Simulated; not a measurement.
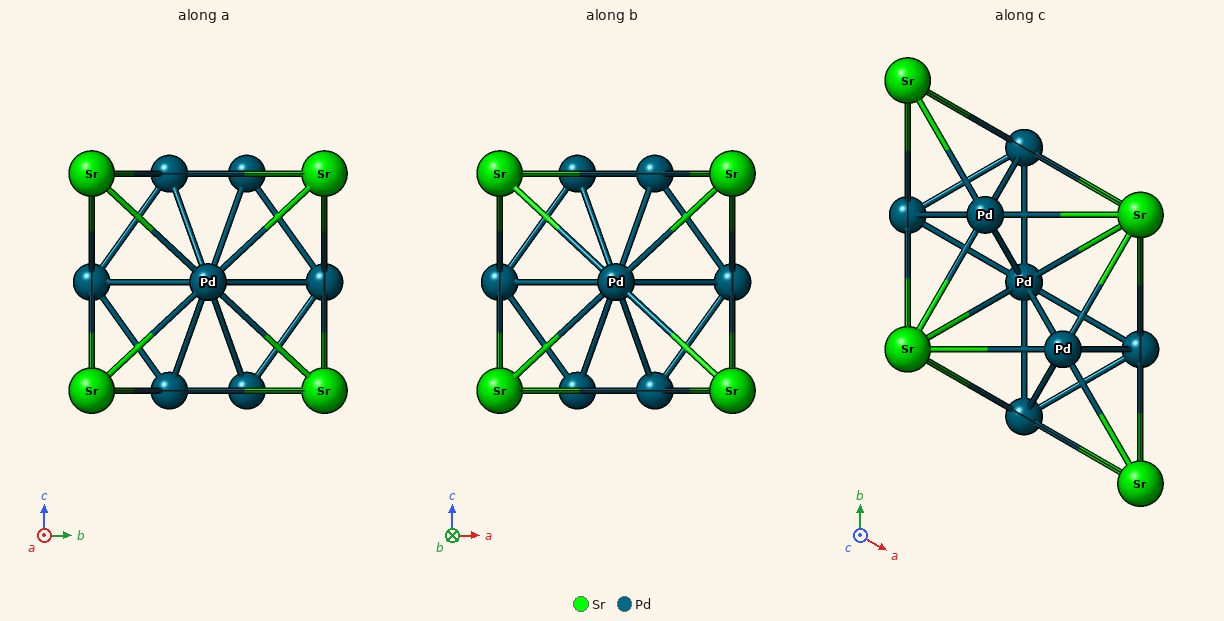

A ball-and-stick rendering, viewed along the a axis, along the b axis and along the c axis. Thin lines show the conventional unit cell, with boundary atoms drawn in all their periodic places.

A stick is drawn for Pd–Pd up to 3.02 Å, Pd–Sr up to 3.59 Å (cut-off distances).

The composition is SrPd$_{5}$.

### Give the prototype.

CaCu₅ type.

### What extended units do the bonds make?

The bonds build a three-dimensional framework.

The structure comes from a structure listed in the Materials Project. Earlier steps of the study may have refined or changed the cell and positions. It went into a calculation with the program.

The PBE single point behind this (6 atoms in its input) took 8.1 s on one thread of Arm Neoverse V2, with a peak memory of 0.4 GiB. The host was shared, and the program was a development build.
